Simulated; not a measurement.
Read the following structure.

```
CELL_PARAMETERS angstrom
3.19391 0.00000 0.00000
0.00000 3.19391 0.00000
0.00000 0.00000 4.71326
ATOMIC_POSITIONS crystal
Hf 0.00000 0.00000 0.00000
N 0.00000 0.50000 0.25000
Hf 0.50000 0.50000 0.50000
N 0.50000 0.00000 0.75000
```

Question: Give a crystallographic description of this input.

Answer: It has the composition HfN. It is body-centred tetragonal, space group I-4m2 (No. 119). One cell contains 2 Hf, 2 N, 4 atoms in all.

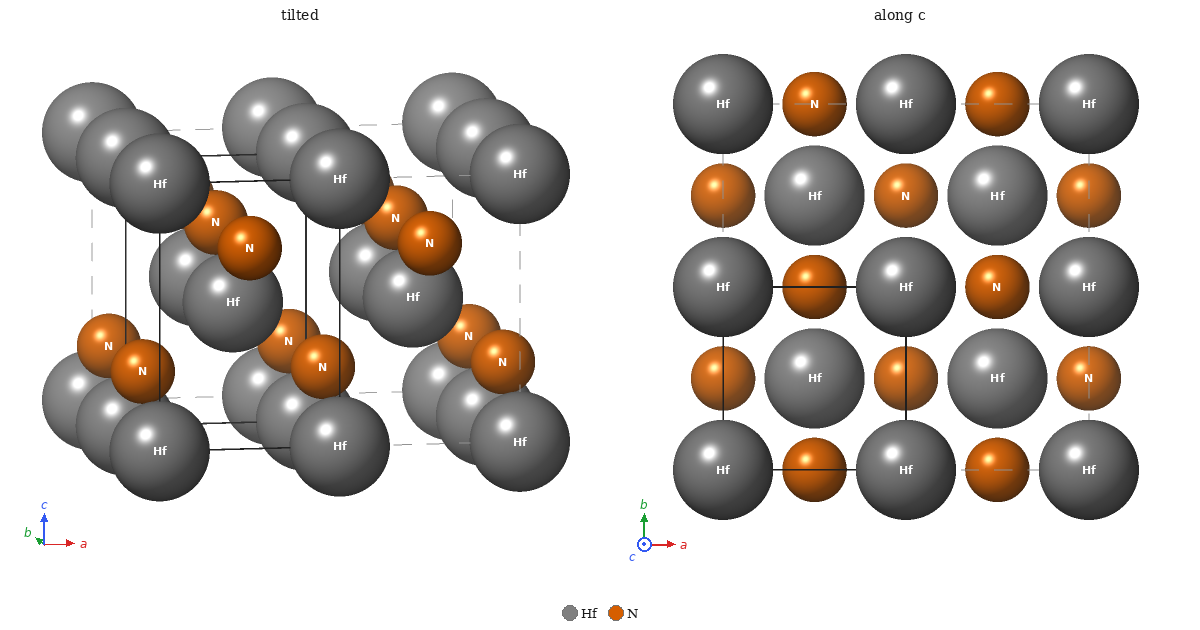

Spheres-only drawing of the structure, looking slightly off an axis and along the c axis. A 2×2×1 array of cells is drawn; the conventional unit cell has the solid edges.

Starting structure: a structure listed in the Materials Project. The cell was then strained or its atoms displaced on purpose. It was the input of a calculation with the program.

At this level of theory the run's own cell isn't at rest (compressed, at 59 GPa), so its distances can differ from those at equilibrium, the more so the softer the solid.

Timing: the r2SCAN single point behind this (2 atoms in its input) took 58 s on one thread of Intel Xeon at 2.5 GHz (Skylake/Cascade Lake), with a peak memory of 0.58 GiB. The host was shared, so the time is rough. The program was a development build.
